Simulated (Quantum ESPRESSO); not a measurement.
**Band-structure run, with input and output: Bi2Te3 (part 1 of 2)**

System: Bi2Te3 (R-3m, 5 atoms in the cell).
Method: Kohn-Sham DFT of a periodic cell, r2SCAN, SG15 PBE 1.2, no spin polarisation (Quantum ESPRESSO 7.5).

The structure derives from an entry of the Crystallography Open Database.

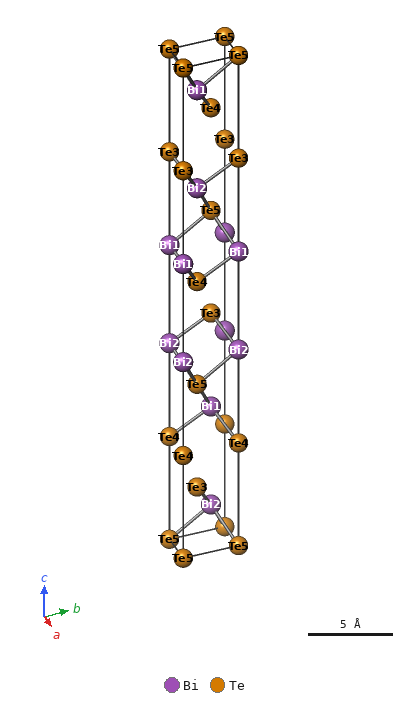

The structure (ball-and-stick view of the cell 3 times as large as that of the calculation, set on its symmetry axes, seen slightly off an axis; atoms are numbered from 1 in the order of the input). An atom can appear more than once, as a periodic image.

### Input file
```
&CONTROL
  calculation = 'scf'
  prefix = 'pwscf'
  outdir = './tmp'
  pseudo_dir = './pseudo'
  tprnfor = .true.
  tstress = .true.
  disk_io = 'low'
/
&SYSTEM
  ibrav = 0
  celldm(1) = 8
  nat = 5
  ntyp = 2
  ecutwfc = 70
  nbnd = 51
  input_dft = 'r2scan'
  occupations = 'smearing'
  smearing = 'fd'
  degauss = 0.00367493
  nosym = .true.
/
&ELECTRONS
  conv_thr = 1d-08
  electron_maxstep = 120
  mixing_beta = 0.5
/
ATOMIC_SPECIES
Bi   208.9804 Bi_ONCV_PBE-1.2.upf
Te   127.6000 Te_ONCV_PBE-1.2.upf
CELL_PARAMETERS alat
  0.5180211739130   0.2990796641969   2.4012907342875
 -0.5180211739130   0.2990796641969   2.4012907342875
  0.0000000000000  -0.5981593284173   2.4012907342875
ATOMIC_POSITIONS crystal
Bi     0.6000000000    0.6000000000    0.6000000000
Bi     0.4000000000    0.4000000000    0.4000000000
Te     0.7905000000    0.7905000000    0.7905000000
Te     0.2095000000    0.2095000000    0.2095000000
Te     0.0000000000    0.0000000000    0.0000000000
K_POINTS automatic
3 3 3 0 0 0
```

### File bands.in
```
&CONTROL
  calculation = 'bands'
  prefix = 'pwscf'
  outdir = './tmp'
  pseudo_dir = './pseudo'
  disk_io = 'low'
  verbosity = 'high'
/
&SYSTEM
  ibrav = 0
  celldm(1) = 8
  nat = 5
  ntyp = 2
  ecutwfc = 70
  nbnd = 51
  input_dft = 'r2scan'
  occupations = 'smearing'
  smearing = 'fd'
  degauss = 0.00367493
  nosym = .true.
/
&ELECTRONS
  conv_thr = 1d-08
  electron_maxstep = 120
  mixing_beta = 0.5
  diago_full_acc = .true.
  startingwfc = 'random'
/
ATOMIC_SPECIES
Bi   208.9804 Bi_ONCV_PBE-1.2.upf
Te   127.6000 Te_ONCV_PBE-1.2.upf
CELL_PARAMETERS alat
  0.5180211739130   0.2990796641969   2.4012907342875
 -0.5180211739130   0.2990796641969   2.4012907342875
  0.0000000000000  -0.5981593284173   2.4012907342875
ATOMIC_POSITIONS crystal
Bi     0.6000000000    0.6000000000    0.6000000000
Bi     0.4000000000    0.4000000000    0.4000000000
Te     0.7905000000    0.7905000000    0.7905000000
Te     0.2095000000    0.2095000000    0.2095000000
Te     0.0000000000    0.0000000000    0.0000000000
K_POINTS crystal
60
 0.0000000000  0.0000000000  0.0000000000 1
 0.0555555556  0.0000000000  0.0000000000 1
 0.1111111111  0.0000000000  0.0000000000 1
 0.1666666667  0.0000000000  0.0000000000 1
 0.2222222222  0.0000000000  0.0000000000 1
 0.2777777778  0.0000000000  0.0000000000 1
 0.3333333333  0.0000000000  0.0000000000 1
 0.3888888889  0.0000000000  0.0000000000 1
 0.4444444444  0.0000000000  0.0000000000 1
 0.5000000000  0.0000000000  0.0000000000 1
 0.5000000000  0.0354016785 -0.0354016785 1
 0.5000000000  0.0708033570 -0.0708033570 1
 0.5000000000  0.1062050355 -0.1062050355 1
 0.5000000000  0.1416067140 -0.1416067140 1
 0.5000000000  0.1770083925 -0.1770083925 1
 0.8229916075  0.5000000000  0.1770083925 1
 0.7906924468  0.5000000000  0.2093075532 1
 0.7583932860  0.5000000000  0.2416067140 1
 0.7260941253  0.5000000000  0.2739058747 1
 0.6937949645  0.5000000000  0.3062050355 1
 0.6614958038  0.5000000000  0.3385041962 1
 0.6291966430  0.5000000000  0.3708033570 1
 0.5968974823  0.5000000000  0.4031025177 1
 0.5645983215  0.5000000000  0.4354016785 1
 0.5322991608  0.5000000000  0.4677008392 1
 0.5000000000  0.5000000000  0.5000000000 1
 0.3333333333  0.3333333333  0.3333333333 1
 0.1666666667  0.1666666667  0.1666666667 1
 0.0000000000  0.0000000000  0.0000000000 1
 0.0307731087  0.0000000000 -0.0307731087 1
 0.0615462175  0.0000000000 -0.0615462175 1
 0.0923193262  0.0000000000 -0.0923193262 1
 0.1230924350  0.0000000000 -0.1230924350 1
 0.1538655437  0.0000000000 -0.1538655437 1
 0.1846386525  0.0000000000 -0.1846386525 1
 0.2154117612  0.0000000000 -0.2154117612 1
 0.2461848700  0.0000000000 -0.2461848700 1
 0.2769579787  0.0000000000 -0.2769579787 1
 0.3077310875  0.0000000000 -0.3077310875 1
 0.3385041962  0.0000000000 -0.3385041962 1
 0.6614958038  0.3385041962  0.0000000000 1
 0.6291966430  0.3708033570  0.0000000000 1
 0.5968974823  0.4031025177  0.0000000000 1
 0.5645983215  0.4354016785  0.0000000000 1
 0.5322991608  0.4677008392  0.0000000000 1
 0.5000000000  0.5000000000  0.0000000000 1
 0.6614958038  0.6614958038  0.1770083925 1
 0.6453462234  0.6453462234  0.2093075532 1
 0.6291966430  0.6291966430  0.2416067140 1
 0.6130470626  0.6130470626  0.2739058747 1
 0.5968974823  0.5968974823  0.3062050355 1
 0.5807479019  0.5807479019  0.3385041962 1
 0.5645983215  0.5645983215  0.3708033570 1
 0.5484487411  0.5484487411  0.4031025177 1
 0.5322991608  0.5322991608  0.4354016785 1
 0.5161495804  0.5161495804  0.4677008392 1
 0.5000000000  0.5000000000  0.5000000000 1
 0.5000000000  0.0000000000  0.0000000000 1
 0.6614958038  0.1692520981  0.1692520981 1
 0.8229916075  0.3385041962  0.3385041962 1
```

Machine: 4 threads of Intel Xeon (Granite Rapids), 192 GiB of memory available, shared host.

Launch command:
```bash
OMP_NUM_THREADS=1 mpirun -n 4 pw.x -nk 2 -in pw.in > pw.out
OMP_NUM_THREADS=1 mpirun -n 4 pw.x -nk 4 -in bands.in > bands.out
```

### What the program printed
```
This program is part of the open-source Quantum ESPRESSO suite
     for quantum simulation of materials; please cite
         "P. Giannozzi et al., J. Phys.:Condens. Matter 21 395502 (2009);
         "P. Giannozzi et al., J. Phys.:Condens. Matter 29 465901 (2017);
         "P. Giannozzi et al., J. Chem. Phys. 152 154105 (2020);
          URL
     in publications or presentations arising from this work. More details at

     IMPORTANT: XC functional enforced from input :
     Exchange-correlation= R2SCAN
                           (   0   0   0   0   0 497 498)
     Any further DFT definition will be discarded
     Please, verify this is what you really want

     K-points division:     npool     =       2
     Subspace diagonalization in iterative solution of the eigenvalue problem:
     a serial algorithm will be used

     --------------------
     sticks:   dense  smooth     PW     G-vecs:    dense   smooth      PW
     Min        1788    1788    508                45207    45207    6945
     Max        1789    1789    509                45208    45208    6946
     Sum        3577    3577   1017                90415    90415   13891

     Using Slab Decomposition

     bravais-lattice index     =            0
     lattice parameter (alat)  =       8.0000  a.u.
     unit-cell volume          =    1142.8793 (a.u.)^3
     number of atoms/cell      =            5
     number of atomic types    =            2
     number of electrons       =        78.00
     number of Kohn-Sham states=           51
     kinetic-energy cutoff     =      70.0000  Ry
     charge density cutoff     =     280.0000  Ry
     scf convergence threshold =      1.0E-08
     mixing beta               =       0.5000
     number of iterations used =            8  plain     mixing
     Exchange-correlation= R2SCAN
                           (   0   0   0   0   0 497 498)

     celldm(1)=   8.000000  celldm(2)=   0.000000  celldm(3)=   0.000000
     celldm(4)=   0.000000  celldm(5)=   0.000000  celldm(6)=   0.000000

     crystal axes: (cart. coord. in units of alat)
               a(1) = (   0.518021   0.299080   2.401291 )
               a(2) = (  -0.518021   0.299080   2.401291 )
               a(3) = (   0.000000  -0.598159   2.401291 )

     reciprocal axes: (cart. coord. in units 2 pi/alat)
               b(1) = (  0.965212  0.557265  0.138814 )
               b(2) = ( -0.965212  0.557265  0.138814 )
               b(3) = ( -0.000000 -1.114530  0.138814 )

     PseudoPot. # 1 for Bi read from file:
     Bi_ONCV_PBE-1.2.upf
     Pseudo is Norm-conserving, Zval = 15.0
     Generated using ONCVPSP code by D. R. Hamann
     Using radial grid of  602 points,  8 beta functions with:
                l(1) =   0
                l(2) =   0
                l(3) =   1
                l(4) =   1
                l(5) =   2
                l(6) =   2
                l(7) =   3
                l(8) =   3

     PseudoPot. # 2 for Te read from file:
     Te_ONCV_PBE-1.2.upf
     Pseudo is Norm-conserving, Zval = 16.0
     Generated using ONCVPSP code by D. R. Hamann
     Using radial grid of  602 points,  6 beta functions with:
                l(1) =   0
                l(2) =   0
                l(3) =   1
                l(4) =   1
                l(5) =   2
                l(6) =   2

     atomic species   valence    mass     pseudopotential
     Bi               15.00   208.98040     Bi( 1.00)
     Te               16.00   127.60000     Te( 1.00)

     No symmetry found

   Cartesian axes

     site n.     atom                  positions (alat units)
         1        Bi     tau(   1) = (  -0.0000000  -0.0000000   4.3223233  )
         2        Bi     tau(   2) = (   0.0000000  -0.0000000   2.8815489  )
         3        Te     tau(   3) = (   0.0000000  -0.0000000   5.6946610  )
         4        Te     tau(   4) = (  -0.0000000  -0.0000000   1.5092112  )
         5        Te     tau(   5) = (   0.0000000   0.0000000   0.0000000  )

     number of k points=    14  Fermi-Dirac smearing, width (Ry)=  0.0037
                       cart. coord. in units 2pi/alat
        k(    1) = (   0.0000000   0.0000000   0.0000000), wk =   0.0740741
        k(    2) = (  -0.0000000  -0.3715101   0.0462714), wk =   0.1481481
        k(    3) = (  -0.3217372   0.1857550   0.0462714), wk =   0.1481481
        k(    4) = (  -0.3217372  -0.1857550   0.0925428), wk =   0.1481481
        k(    5) = (  -0.3217372   0.5572651   0.0000000), wk =   0.1481481
        k(    6) = (   0.3217372   0.1857550   0.0462714), wk =   0.1481481
        k(    7) = (   0.3217372  -0.1857550   0.0925428), wk =   0.1481481
        k(    8) = (   0.3217372   0.5572651   0.0000000), wk =   0.1481481
        k(    9) = (  -0.0000000   0.3715101   0.0925428), wk =   0.1481481
        k(   10) = (  -0.0000000   0.0000000   0.1388142), wk =   0.1481481
        k(   11) = (   0.0000000   0.7430202   0.0462714), wk =   0.1481481
        k(   12) = (   0.6434743  -0.0000000  -0.0000000), wk =   0.1481481
        k(   13) = (   0.6434743  -0.3715101   0.0462714), wk =   0.1481481
        k(   14) = (   0.6434743   0.3715101  -0.0462714), wk =   0.1481481

     Dense  grid:    90415 G-vectors     FFT dimensions: ( 108, 108, 108)

     WARNING: libxc functional with ID  497 depends
      on external parameters: check the user_guide of
      QE if you need to modify them or to check their
      default values.

     WARNING: libxc functional with ID  498 depends
      on external parameters: check the user_guide of
      QE if you need to modify them or to check their
      default values.

     Initial potential from superposition of free atoms

     starting charge      77.7311, renormalised to      78.0000
     Starting wfcs are random

     Self-consistent Calculation

     iteration #  1     ecut=    70.00 Ry     beta= 0.50
     Davidson diagonalization with overlap
     ethr =  1.00E-02,  avg # of iterations =  9.2

     total energy              =    -791.85169359 Ry
     estimated scf accuracy    <     166.00561595 Ry

     iteration #  2     ecut=    70.00 Ry     beta= 0.50
     Davidson diagonalization with overlap
     ethr =  1.00E-02,  avg # of iterations =  1.0

     total energy              =    -792.08465899 Ry
     estimated scf accuracy    <      47.57411173 Ry

     iteration #  3     ecut=    70.00 Ry     beta= 0.50
     Davidson diagonalization with overlap
     ethr =  1.00E-02,  avg # of iterations =  2.4

     total energy              =    -790.49142364 Ry
     estimated scf accuracy    <      15.93858685 Ry

     iteration #  4     ecut=    70.00 Ry     beta= 0.50
     Davidson diagonalization with overlap
     ethr =  1.00E-02,  avg # of iterations =  2.0

     total energy              =    -792.33824617 Ry
     estimated scf accuracy    <       0.25118914 Ry

     iteration #  5     ecut=    70.00 Ry     beta= 0.50
     Davidson diagonalization with overlap
     ethr =  3.22E-04,  avg # of iterations =  5.7

     total energy              =    -792.36599067 Ry
     estimated scf accuracy    <       0.01883717 Ry

     iteration #  6     ecut=    70.00 Ry     beta= 0.50
     Davidson diagonalization with overlap
     ethr =  2.42E-05,  avg # of iterations =  6.1

     total energy              =    -792.36754105 Ry
     estimated scf accuracy    <       0.00084333 Ry

     iteration #  7     ecut=    70.00 Ry     beta= 0.50
     Davidson diagonalization with overlap
     ethr =  1.08E-06,  avg # of iterations =  6.2

     total energy              =    -792.36761179 Ry
     estimated scf accuracy    <       0.00029299 Ry

     iteration #  8     ecut=    70.00 Ry     beta= 0.50
     Davidson diagonalization with overlap
     ethr =  3.76E-07,  avg # of iterations =  1.7

     total energy              =    -792.36760651 Ry
     estimated scf accuracy    <       0.00011817 Ry

     iteration #  9     ecut=    70.00 Ry     beta= 0.50
     Davidson diagonalization with overlap
     ethr =  1.52E-07,  avg # of iterations =  2.0

     total energy              =    -792.36762862 Ry
     estimated scf accuracy    <       0.00003970 Ry

     iteration # 10     ecut=    70.00 Ry     beta= 0.50
     Davidson diagonalization with overlap
     ethr =  5.09E-08,  avg # of iterations =  1.7

     total energy              =    -792.36763335 Ry
     estimated scf accuracy    <       0.00000116 Ry

     iteration # 11     ecut=    70.00 Ry     beta= 0.50
     Davidson diagonalization with overlap
     ethr =  1.49E-09,  avg # of iterations =  2.0

     total energy              =    -792.36763346 Ry
     estimated scf accuracy    <       0.00000013 Ry

     iteration # 12     ecut=    70.00 Ry     beta= 0.50
     Davidson diagonalization with overlap
     ethr =  1.69E-10,  avg # of iterations =  2.0

     total energy              =    -792.36763348 Ry
     estimated scf accuracy    <       0.00000002 Ry
```

Timing: the r2SCAN band structure behind this (5 atoms in its input) needed 30 min of wall time on 4 MPI ranks of Intel Xeon 6975P-C (Granite Rapids). The machine was shared, so the time is rough.
